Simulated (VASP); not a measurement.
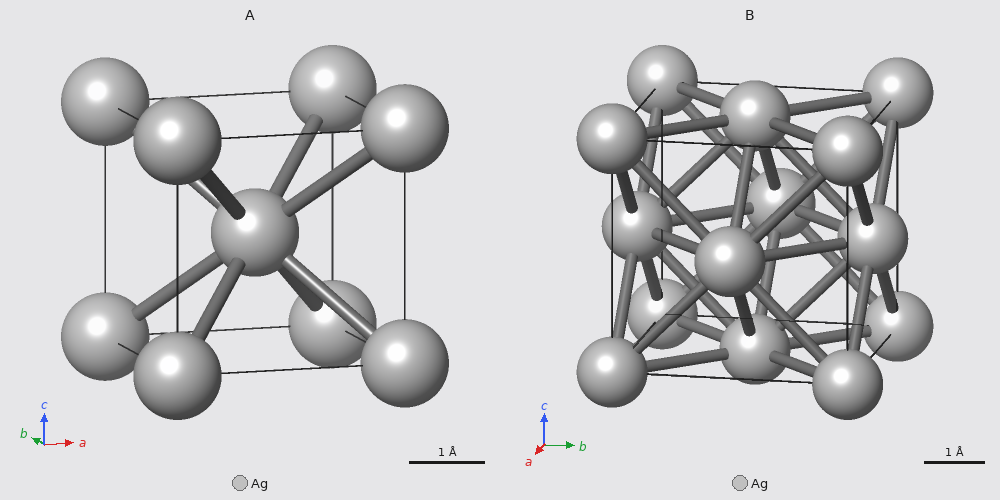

Two structures of Ag, each relaxed (cell and atoms) at zero pressure; conventional cells in solid outline, small ones repeated, each panel with its own scale. Alike in all runs: VASP 6.6.1; functional PBEsol; VASP's PAW PBE potentials, release 64 (Ag); cutoff 600 eV; occupations gaussian, width 0.1 eV; no spin polarisation; no spin-orbit coupling.

**Name the structure in each panel.**

A: body-centred cubic (W type), Im-3m; B: face-centred cubic (Cu type), Fm-3m.

**Rank them by energy, lowest first.**

B, then A (+46 meV/atom), static energies at zero smearing.

**Collect the results in a table.**

| panel | space group | E − E(lowest) (meV/atom) | volume (Å³/atom) |
| --- | --- | --- | --- |
| B | Fm-3m | 0 | 16.6 |
| A | Im-3m | 46 | 16.7 |

The starts are database entries or structure types tried for this composition, and the most stable form need not be among them. Approximate functionals can misorder forms that lie within a few tens of meV/atom, as they do the rutile and anatase forms of TiO₂.

Of two timed runs behind this (PBEsol cell relaxation), the shorter took 22 s of wall time and the longer 32 s, on one MPI rank of Intel Xeon 6975P-C (Granite Rapids). Launch command: `mpirun -np 1 vasp_std > vasp.out`. The hosts were shared with other jobs.
